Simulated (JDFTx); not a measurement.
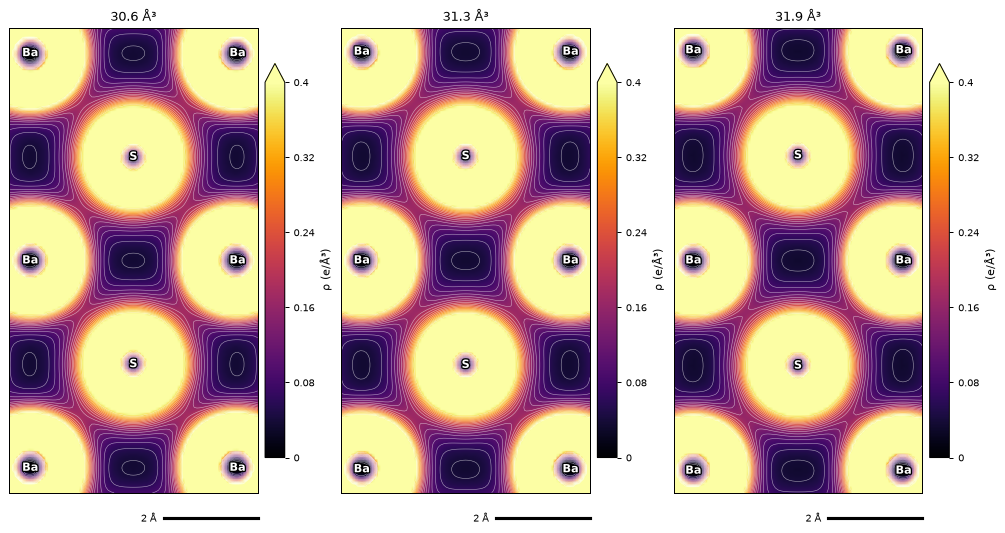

BaS. The valence charge density (pseudo) of cells scaled evenly to different volumes (given per atom above each panel), on the (101) plane of each (indices in the axes of the cell below), at one length scale and on one colour scale.

All numbers below come from Kohn-Sham DFT of a periodic cell, PBEsol, PseudoDojo-SR-PBEsol-0.4.1-standard (JDFTx 1.7.0 (patched build)).

The density is the valence pseudo-density of a pseudopotential calculation; it isn't the true density close to the nuclei.

The largest cell:

```
Ba S
1.0
     0.00000    3.25639    3.25639
     3.25639    0.00000    3.25639
     3.25639    3.25639    0.00000
Ba S
1 1
Cartesian
  0.0000 0.0000 0.0000
  3.2564 3.2564 3.2564
```

| volume (Å³/atom) | Ba–S contact in the plane (Å) | ρ at its midpoint (e/Å³) | pressure (GPa) | gap on the mesh (eV) | 
| --- | --- | --- | --- | --- |
| 30.62 | 3.129 | 0.174 | 2.1 | 1.97 | 
| 31.27 | 3.151 | 0.168 | 1.0 | 2.01 | 
| 31.92 | 3.172 | 0.162 | 0.0 | 2.05 | 
| 32.58 | 3.194 | ? | ? | ? | 
| 34.53 | 3.256 | 0.140 | −3.0 | 2.17 | 

Q: Estimate the missing row, and compare with the calculation.

A: Over the known rows ln ρ falls by 1.72 per Å of Ba–S distance (a least-squares line), which gives 0.156 e/Å³ at 3.194 Å; the calculation gives 0.156 e/Å³. For the pressure, a straight line in volume between the neighbouring rows gives −0.8 GPa; the calculation gives −0.9. For the gap on the mesh, a straight line in volume between the neighbouring rows gives 2.08 eV; the calculation gives 2.08.

Run times: 5 timed runs behind this (PBEsol equation of state; inputs of 2 atoms) needed 41 to 44 s of wall time each (median 43 s), on one thread of Arm Neoverse V1. Launch command: `jdftx -c 1 -i BaS.in -o BaS.out`. The hosts were shared with other jobs, which can slow a run.
